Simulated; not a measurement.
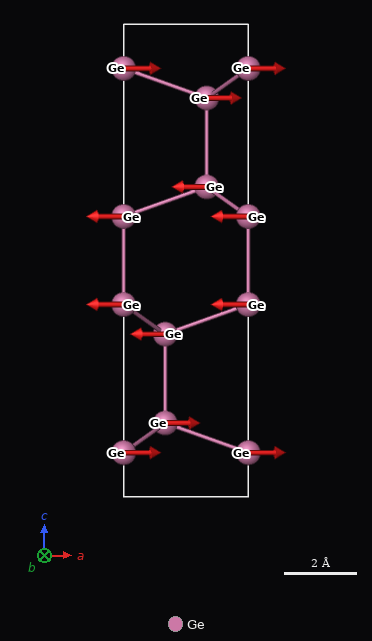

Energy scan for a crystal of Ge (P6_3/mmc), in which a normal mode at the zone centre (one arbitrary combination within a set of 2 degenerate modes) is frozen in with the cell fixed, the amplitude being the largest displacement of an atom. The picture shows the reference cell. The red arrows give the direction of positive displacement. Style: ball-and-stick. Shown: the cell of the calculation, repeated 1 × 1 × 1 with one cell outlined, along the b axis.

These are results of DFT PBEsol, scalar-relativistic, plane waves, PAW, not measurements. (plane-wave cutoff 420 eV; k-point mesh 12 × 12 × 4; occupations gaussian; smearing width 0.15 eV; no spin polarisation). Energies (free energies at the smearing named) are counted from the relaxed crystal.

```
Ge
1.0
     4.00416    0.00000    0.00000
    -2.00208    3.46771    0.00000
     0.00000    0.00000   13.14505
Ge
8
Direct
  0.00000 0.00000 0.40681
  0.00000 0.00000 0.59319
  0.00000 0.00000 0.90681
  0.00000 0.00000 0.09319
  0.33333 0.66667 0.34414
  0.66667 0.33333 0.65586
  0.66667 0.33333 0.84414
  0.33333 0.66667 0.15586
```

Question: Give the energy at each point (the amplitude: −0.12, −0.06, 0.00, 0.03, 0.09 Å).

Answer:
```csv
largest displacement (Å),E − E(ref) (meV/cell)
−0.12,32.8
−0.06,8.1
0.00,0.0
0.03,2.0
0.09,18.4
```

The harmonic wavenumber of the mode is 47 cm⁻¹, a stable vibration. The lowest computed point lies at the amplitude 0.00 Å (0.0 meV/cell). At the ends of the scan the energy is 32.8 meV/cell (−0.12 Å) and 18.4 meV/cell (0.09 Å).

Wall times, where recorded: PBEsol single point (5 runs, 8 atoms), 59 s to 3.7 min each; PBEsol phonon run, 11 min. They ran on 2 threads of Intel Xeon at 2.5 GHz (Skylake/Cascade Lake). Launch command: `dft run input.yaml --threads 2 --pin off --max-ram 5120MiB --backend cpu --events-out ev --progress --plain --runs-dir out`. The times give a sense of scale, and aren't a controlled comparison. The hosts were shared with other jobs. The program was a development build.
